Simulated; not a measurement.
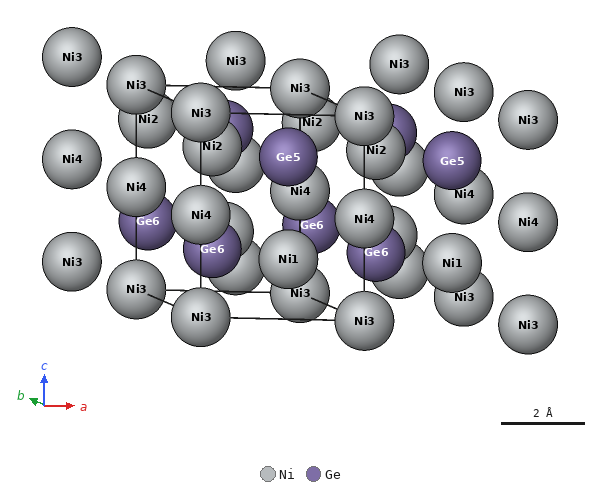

Figure 1. The structure as given in the input (spheres-only view of the cell of the calculation, repeated 2 × 2 × 1, seen slightly off an axis; atoms are numbered from 1 in the order of the input). An atom can appear more than once, as a periodic image.

## From Ni$_{2}$Ge to Ni$_{2}$Si

System: Ni$_{2}$Ge (P6₃/mmc, 6 atoms in the cell).
Method of run A: DFT r2SCAN, scalar-relativistic, plane waves, PAW, spin-polarised.
System of run B: Ni$_{2}$Si (P6₃/mmc, 6 atoms in the cell).

On run A: The structure derives from a Materials Project entry. On run B: The structure was made by swapping elements on the sites of another compound; it need not be a known phase. It belongs to a series of runs on one base structure; here: Ge -> Si on all its sites. Text and figures count atoms from 1; the logs count them from 0 in places.

## Input file, run A
```yaml
crystal:
  lattice:
    - [3.9798102787, 0.0, 0.0]
    - [-1.9899051393, 3.4466168036, 0.0]
    - [0.0, 0.0, 5.02387811]
  atoms:
    - { symbol: Ni, position: [0.66666667, 0.33333333, 0.25], spin: 2.0 }
    - { symbol: Ni, position: [0.33333333, 0.66666667, 0.75], spin: 2.0 }
    - { symbol: Ni, position: [0.0, 0.0, 0.0], spin: 2.0 }
    - { symbol: Ni, position: [0.0, 0.0, 0.5], spin: 2.0 }
    - { symbol: Ge, position: [0.66666667, 0.33333333, 0.75] }
    - { symbol: Ge, position: [0.33333333, 0.66666667, 0.25] }
basis:
  ecutwfc: 500
kpoints:
  mp_grid: { grid: [6, 6, 4] }
hamiltonian:
  xc: r2scan
scf:
  occupations: { method: gaussian, width: 0.1 }
  lower_state_search: "off"
output:
  forces: true
  stress: true
  eigenvalues: true
  populations: true
magnetization:
  spin_polarized: true
```

Command:
```bash
dft run input.yaml --threads 2 --pin off --max-ram 5120MiB --backend cpu --events-out ev --progress --plain --runs-dir out
```

Hardware: 2 threads of Intel Xeon @ 2.50GHz (Skylake/Cascade Lake), 32 GiB of memory available, shared host.

## Output, shortened to warnings, some set-up lines, iterations and results (run A)
```
WARN: the starting moments were not kept: the SCF closed with an absolute magnetisation of 5.0e-5 μB, where they sum to 8 μB in size (4 sites). That is at most 0.1 of that sum. Measured as dr2_m measures the in/out step, that magnetisation stands 1.4e-9 eV from none, at or under the dr2_threshold of 1.0e-7 eV: it is no larger than a step whose dr2_m would equal this threshold. The system may hold …
Basis set: ecut = 500 eV, 1789 PW (Γ), exchange–correlation on 120×120×160 points (64 copies of the dense FFT grid, shifted against one another)
Symmetry: 24 space group operations
k-points: 21 of 144
Initial density: superposition of atomic densities (chi_scale 0.1, normalization cell)
[...]
SCF iter   1: F=-31982.020590 eV  HF=-31986.442647 eV  |F-HF|=4.42e0  |Δ(HF+E_count)|=         —  Δρ=2.12e-1 (↑9.23e-2 ↓2.12e-1)  dr2=9.18e0  dr2_τ=1.63e-1  dr2_m=1.41e1  …
SCF iter   2: F=-31987.249863 eV  HF=-31985.811960 eV  |F-HF|=1.44e0  |Δ(HF+E_count)|=   6.31e-1  Δρ=1.40e-1 (↑1.25e-1 ↓1.40e-1)  dr2=8.54e-1  dr2_τ=3.87e-2  dr2_m=1.09e1  …
SCF iter   3: F=-31987.412502 eV  HF=-31986.682919 eV  |F-HF|=7.30e-1  |Δ(HF+E_count)|=   8.71e-1  Δρ=1.05e-1 (↑7.97e-2 ↓1.05e-1)  dr2=1.03e0  dr2_τ=2.15e-2  dr2_m=5.31e0  …
SCF iter   4: F=-31988.050536 eV  HF=-31986.530103 eV  |F-HF|=1.52e0  |Δ(HF+E_count)|=   1.53e-1  Δρ=1.57e-2 (↑1.01e-2 ↓1.57e-2)  dr2=1.98e-1  dr2_τ=1.84e-3  dr2_m=3.93e-2  …
SCF iter   5: F=-31988.157783 eV  HF=-31987.426851 eV  |F-HF|=7.31e-1  |Δ(HF+E_count)|=   8.97e-1  Δρ=9.21e-3 (↑7.34e-3 ↓9.21e-3)  dr2=1.35e-1  dr2_τ=1.82e-4  dr2_m=1.92e-2  …
[... 19 lines ...]
SCF iter  25: F=-31988.382876 eV  HF=-31988.382876 eV  |F-HF|=1.51e-7  |Δ(HF+E_count)|=   1.18e-7  Δρ=2.90e-6 (↑2.90e-6 ↓2.18e-6)  dr2=3.96e-9  dr2_τ=2.30e-11  dr2_m=2.75e-9  …
SCF iter  26: F=-31988.382876 eV  HF=-31988.382876 eV  |F-HF|=1.48e-8  |Δ(HF+E_count)|=   2.07e-7  Δρ=1.30e-6 (↑8.50e-7 ↓1.30e-6)  dr2=5.04e-10  dr2_τ=3.83e-12  …
SCF iter  27: F=-31988.382876 eV  HF=-31988.382876 eV  |F-HF|=1.16e-9  |Δ(HF+E_count)|=   2.43e-8  Δρ=9.76e-7 (↑4.10e-7 ↓9.76e-7)  dr2=2.61e-10  dr2_τ=2.47e-12  …
SCF iter  28: F=-31988.382876 eV  HF=-31988.382876 eV  |F-HF|=7.24e-10  |Δ(HF+E_count)|=  5.82e-10  Δρ=4.51e-7 (↑2.93e-7 ↓4.51e-7)  dr2=1.63e-10  dr2_τ=7.99e-13  …
SCF 1 converged in 28 iterations: F = -31988.382876 eV  dr2 = 1.63e-10
this state was not tested for a lower state beside it, because the mixer in use, unlike msr1, does not test its closes by its own steps (another_mixer; see scf.mixing.algorithm and scf.lower_state_search)
SCF converged after 28 iterations
Magnetization: -0.0000 μB (50.0000 up, 50.0000 down)
Absolute magnetization: 0.0001 μB (∫|ρ↑−ρ↓|, with the PAW one-centre terms)
Spin contamination: 0.0000 ħ² per cell (⟨S²⟩ above its minimum at these occupations)
Per-site moments (μB) at R_I (Å): [(-8.095681323583656e-6, 0.9478196209895361), (-8.095681323772555e-6, 0.9478196209895361), (-1.145958175243377e-5, 1.0361748601875), (-1.145958175234258e-5, 1.0361748601875), (2.846375034336648e-7, 0.9478196209895361), (2.84637503238136e-7, 0.9478196209895361)]
Free energy (F): -31988.382876 eV
Harris-Foulkes:  -31988.382876 eV  (|F-HF|=7.24e-10)
Internal energy: -31988.370516 eV  (E = F + TS)
E sigma→0 (E₀):  -31988.376696 eV
Entropy (-TS):   -0.012361 eV (-2.060 meV/atom)
Fermi energy:    18.047046 eV
--- Per-component energies (eV) ---
  E_band       = -1297.926478
  E_kinetic    = 1367.432663
  E_local      = -17829.963495  (includes V_loc(G=0)·N_el)
  E_nonlocal   = 3425.784048
  E_hartree    = 7620.730141
  E_xc         = -455.857515
  E_vxc        = -607.989735  (∫ρ·V_xc dr)
  E_paw        = -10668.804531  (= ΣΔE_a)
  E_vpaw       = -2937.355165  (= ΣTr[D̂ρ^β])
  E_aug_tail   = 0.000957  (compensation charges beyond the density's cutoff)
  E_vtau       = 42.702520  (kinetic-family band-sum trace: ∫τ·v_τ [+ j·A + Jᵃ·Aᵃ] dr)
  E_ewald      = -15444.320977
  E_core_change = -3.371806  (= ΣΔE_core)
  E_smearing   = -0.012361  (= −TS)
  E_closure    = -0.000000  (closes the sum)
  Σ components = -31988.382876   (vs F -31988.382876, Δ=0.00e0)
--- Forces (eV/Å), atoms counted from 1 ---
  atom   1  Ni    -0.00000000     0.00000000     0.00000000
  atom   2  Ni     0.00000000    -0.00000000     0.00000000
  atom   3  Ni     0.00000000    -0.00000000     0.00000000
  atom   4  Ni     0.00000000    -0.00000000    -0.00000000
  atom   5  Ge    -0.00000000     0.00000000     0.00000000
  atom   6  Ge     0.00000000    -0.00000000     0.00000000
  max |Σ_I F_I| component: 2.78e-17 eV/Å
--- Stress (GPa, compression-positive) ---
        0.016698      -0.000000       0.000000
        0.000000       0.016698       0.000000
        0.000000       0.000000       0.581866
  P = ⅓ Tr σ = 0.2051 GPa (2.051 kbar)
--- Löwdin populations: 6 sites ---
  site symbol       q [e]    m [muB]
     0     Ni     17.5565    -0.0000
     1     Ni     17.5565    -0.0000
     2     Ni     17.5354    -0.0000
     3     Ni     17.5354    -0.0000
     4     Ge     14.5645    -0.0000
     5     Ge     14.5645    -0.0000
[...]
```

For run B the input was changed thus:
```diff
-    - [3.9798102787, 0.0, 0.0]
-    - [-1.9899051393, 3.4466168036, 0.0]
-    - [0.0, 0.0, 5.02387811]
+    - [3.9133520825, 0.0, 0.0]
+    - [-1.9566760412, 3.3890623174, 0.0]
+    - [0.0, 0.0, 4.9553362892]
-    - { symbol: Ni, position: [0.66666667, 0.33333333, 0.25], spin: 2.0 }
-    - { symbol: Ni, position: [0.33333333, 0.66666667, 0.75], spin: 2.0 }
+    - { symbol: Ni, position: [0.6666666667, 0.3333333333, 0.25], spin: 2.0 }
+    - { symbol: Ni, position: [0.3333333333, 0.6666666667, 0.75], spin: 2.0 }
-    - { symbol: Ge, position: [0.66666667, 0.33333333, 0.75] }
-    - { symbol: Ge, position: [0.33333333, 0.66666667, 0.25] }
+    - { symbol: Si, position: [0.6666666667, 0.3333333333, 0.75] }
+    - { symbol: Si, position: [0.3333333333, 0.6666666667, 0.25] }
```

Predict how the results change.

The total energies belong to different systems, so their difference says nothing on which is more stable or more accurate. The pressure goes from 0.21 to −6.24 GPa. The volume per atom goes from 11.49 to 10.95 Å³. The SCF takes 26 iterations against 28. The plane waves at Γ go from 1789 to 1657. On the same kind of shared host run B took about 0.66 times as long.

## Output, shortened to warnings, some set-up lines, iterations and results (run B)
```
WARN: the starting moments were not kept: the SCF closed with an absolute magnetisation of 1.2e-4 μB, where they sum to 8 μB in size (4 sites). That is at most 0.1 of that sum. Measured as dr2_m measures the in/out step, that magnetisation stands 9.9e-9 eV from none, at or under the dr2_threshold of 1.0e-7 eV: it is no larger than a step whose dr2_m would equal this threshold. The system may hold …
Basis set: ecut = 500 eV, 1657 PW (Γ), exchange–correlation on 120×120×160 points (64 copies of the dense FFT grid, shifted against one another)
Symmetry: 24 space group operations
k-points: 21 of 144
Initial density: superposition of atomic densities (chi_scale 0.1, normalization cell)
[...]
SCF iter   1: F=-24658.256724 eV  HF=-24659.666685 eV  |F-HF|=1.41e0  |Δ(HF+E_count)|=         —  Δρ=1.96e-1 (↑1.06e-1 ↓1.96e-1)  dr2=5.60e0  dr2_τ=1.57e-1  dr2_m=1.34e1  …
SCF iter   2: F=-24661.133944 eV  HF=-24659.490458 eV  |F-HF|=1.64e0  |Δ(HF+E_count)|=   1.76e-1  Δρ=1.48e-1 (↑1.35e-1 ↓1.48e-1)  dr2=8.35e-1  dr2_τ=4.09e-2  dr2_m=1.19e1  …
SCF iter   3: F=-24661.340135 eV  HF=-24660.483580 eV  |F-HF|=8.57e-1  |Δ(HF+E_count)|=   9.93e-1  Δρ=1.08e-1 (↑8.72e-2 ↓1.08e-1)  dr2=8.28e-1  dr2_τ=2.14e-2  dr2_m=5.63e0  …
SCF iter   4: F=-24661.501248 eV  HF=-24660.735404 eV  |F-HF|=7.66e-1  |Δ(HF+E_count)|=   2.52e-1  Δρ=2.34e-2 (↑1.25e-2 ↓2.34e-2)  dr2=6.04e-1  dr2_τ=1.47e-3  dr2_m=3.48e-2  …
SCF iter   5: F=-24661.962931 eV  HF=-24661.281776 eV  |F-HF|=6.81e-1  |Δ(HF+E_count)|=   5.46e-1  Δρ=8.26e-3 (↑8.26e-3 ↓6.55e-3)  dr2=1.17e-1  dr2_τ=2.22e-4  dr2_m=7.85e-3  …
[... 17 lines ...]
SCF iter  23: F=-24662.167488 eV  HF=-24662.167488 eV  |F-HF|=2.65e-7  |Δ(HF+E_count)|=   1.01e-6  Δρ=1.14e-5 (↑1.14e-5 ↓8.29e-6)  dr2=9.23e-9  dr2_τ=3.54e-10  dr2_m=4.81e-8  …
SCF iter  24: F=-24662.167488 eV  HF=-24662.167488 eV  |F-HF|=1.49e-7  |Δ(HF+E_count)|=   2.80e-7  Δρ=4.31e-6 (↑4.31e-6 ↓2.91e-6)  dr2=5.05e-9  dr2_τ=6.45e-11  dr2_m=5.03e-9  …
SCF iter  25: F=-24662.167488 eV  HF=-24662.167488 eV  |F-HF|=6.54e-8  |Δ(HF+E_count)|=   1.31e-7  Δρ=1.83e-6 (↑1.83e-6 ↓1.60e-6)  dr2=7.72e-10  dr2_τ=1.47e-11  dr2_m=1.41e-9 …
SCF iter  26: F=-24662.167488 eV  HF=-24662.167488 eV  |F-HF|=2.75e-9  |Δ(HF+E_count)|=   8.72e-8  Δρ=7.06e-7 (↑7.06e-7 ↓5.90e-7)  dr2=4.53e-10  dr2_τ=2.45e-12  …
SCF 1 converged in 26 iterations: F = -24662.167488 eV  dr2 = 4.53e-10
this state was not tested for a lower state beside it, because the mixer in use, unlike msr1, does not test its closes by its own steps (another_mixer; see scf.mixing.algorithm and scf.lower_state_search)
SCF converged after 26 iterations
Magnetization: 0.0001 μB (40.0000 up, 40.0000 down)
Absolute magnetization: 0.0001 μB (∫|ρ↑−ρ↓|, with the PAW one-centre terms)
Spin contamination: 0.0000 ħ² per cell (⟨S²⟩ above its minimum at these occupations)
Per-site moments (μB) at R_I (Å): [(1.2072327959812342e-5, 0.9319921372846887), (1.2072327959465428e-5, 0.9319921372846887), (3.60886693877283e-5, 1.0220381096475), (3.608866938772889e-5, 1.0220381096475), (-6.71722946294487e-7, 0.9319921372846887), (-6.717229461411827e-7, 0.9319921372846887)]
Free energy (F): -24662.167488 eV
Harris-Foulkes:  -24662.167488 eV  (|F-HF|=2.75e-9)
Internal energy: -24662.154872 eV  (E = F + TS)
E sigma→0 (E₀):  -24662.161180 eV
Entropy (-TS):   -0.012616 eV (-2.103 meV/atom)
Fermi energy:    16.935572 eV
--- Per-component energies (eV) ---
  E_band       = -1246.534546
  E_kinetic    = 1226.421447
  E_local      = -16000.823570  (includes V_loc(G=0)·N_el)
  E_nonlocal   = 2618.357354
  E_hartree    = 6857.670768
  E_xc         = -422.784673
  E_vxc        = -575.833743  (∫ρ·V_xc dr)
  E_paw        = -7627.425453  (= ΣΔE_a)
  E_vpaw       = -2269.788625  (= ΣTr[D̂ρ^β])
  E_aug_tail   = 0.000916  (compensation charges beyond the density's cutoff)
  E_vtau       = 39.789824  (kinetic-family band-sum trace: ∫τ·v_τ [+ j·A + Jᵃ·Aᵃ] dr)
  E_ewald      = -11312.218520
  E_core_change = -1.353140  (= ΣΔE_core)
  E_smearing   = -0.012616  (= −TS)
  E_closure    = -0.000000  (closes the sum)
  Σ components = -24662.167488   (vs F -24662.167488, Δ=0.00e0)
--- Forces (eV/Å), atoms counted from 1 ---
  atom   1  Ni    -0.00000000     0.00000000    -0.00000000
  atom   2  Ni     0.00000000    -0.00000000     0.00000000
  atom   3  Ni    -0.00000000     0.00000000     0.00000000
  atom   4  Ni     0.00000000     0.00000000     0.00000000
  atom   5  Si    -0.00000000     0.00000000    -0.00000000
  atom   6  Si     0.00000000    -0.00000000     0.00000000
  max |Σ_I F_I| component: 6.48e-17 eV/Å
--- Stress (GPa, compression-positive) ---
       -7.124401      -0.000000       0.000000
       -0.000000      -7.124401      -0.000000
        0.000000      -0.000000      -4.477334
  P = ⅓ Tr σ = -6.2420 GPa (-62.420 kbar)
--- Löwdin populations: 6 sites ---
  site symbol       q [e]    m [muB]
     0     Ni     17.5826     0.0000
     1     Ni     17.5826     0.0000
     2     Ni     17.5495     0.0000
     3     Ni     17.5495     0.0000
     4     Si      4.4354     0.0000
     5     Si      4.4354     0.0000
[...]
```

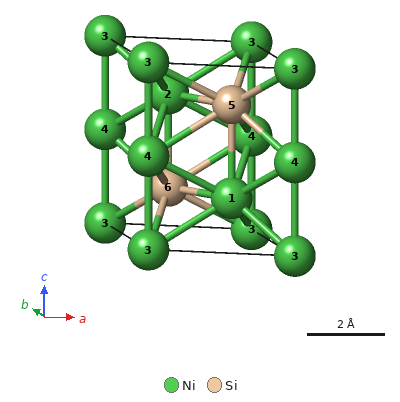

Figure 2. The input structure of run B (ball-and-stick view of the cell of the calculation, seen slightly off an axis; atoms are numbered from 1 in the order of the input). An atom can appear more than once, as a periodic image.

## The two runs side by side

| quantity | run A | run B |
| --- | --- | --- |
| outcome | converged | converged |
| free energy per atom (eV) | −5331.3971 | −4110.3612 |
| energy per atom, smearing taken to zero (eV) | −5331.3961 | −4110.3602 |
| gap on the mesh (eV) | 0.00 | 0.00 |
| net moment of the cell (μB) | 0.00 | 0.00 |
| absolute moment of the cell (μB) | 0.00 | 0.00 |
| pressure (GPa) | 0.21 | −6.24 |
| volume per atom (Å³) | 11.49 | 10.95 |
| largest force (eV/Å) | 0.000 | 0.000 |
| SCF iterations | 28 | 26 |
| irreducible k-points | 21 | 21 |
| plane waves at Γ | 1789 | 1657 |
| wall time (shared host) | 44 s | 29 s |

For both runs: The electronic state found may not be the lowest one. Warnings: starting moments were lost or changed; no lower state was ruled out. For run B: The cell is under a tension of 6.2 GPa at this level, so it is not at its volume of zero pressure.
